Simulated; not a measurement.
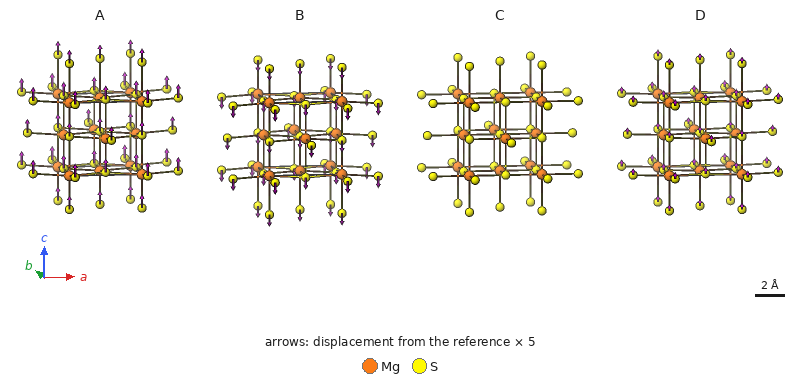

Energy scan for crystalline MgS (Fm-3m), in which the whole S sublattice is shifted rigidly, towards the nearest copy of atom 1 (Mg) at 2.602 Å, all else fixed. The picture is a ball-and-stick view of the conventional cell (4 times the calculation's cell), seen along the b axis, with a slight tilt. Purple arrows: displacements from the reference. Lengths and directions refer to the drawn axes.

Computed with DFT LDA, scalar-relativistic, plane waves, PAW. Settings: plane-wave cutoff 420 eV; k-point mesh 8 × 8 × 8; occupations gaussian; smearing width 0.05 eV; no spin polarisation. Energies (free energies at the smearing named) are counted from the cell as listed in its source, which wasn't relaxed.

### Rank the frames from lowest to highest energy.

Lowest first: C (the displacement 0.00 Å, 0.0 meV/cell), D (the displacement −0.10 Å, 12.9 meV/cell), B (the displacement 0.175 Å, 42.2 meV/cell), A (the displacement −0.20 Å, 56.8 meV/cell). Over the whole scan: of the computed points the lowest is at the displacement 0.00 Å, 0.0 meV/cell. At the ends of the scan the energy is 56.8 meV/cell (−0.20 Å) and 56.8 meV/cell (0.20 Å). A fit over the points gives a curvature at zero of about 2.5 eV/Å² per cell. The well is symmetric. At the highest point the shortest interatomic distance is 2.40 Å, against 2.60 Å in the reference. The distortion takes the space group from Fm-3m to I4mm.

Time and hardware: 9 of the runs behind this (LDA single point; inputs of 2 atoms) needed 0.68 to 1.6 s of wall time each (median 1.5 s), on one thread (processor not recorded). The program was a development build.
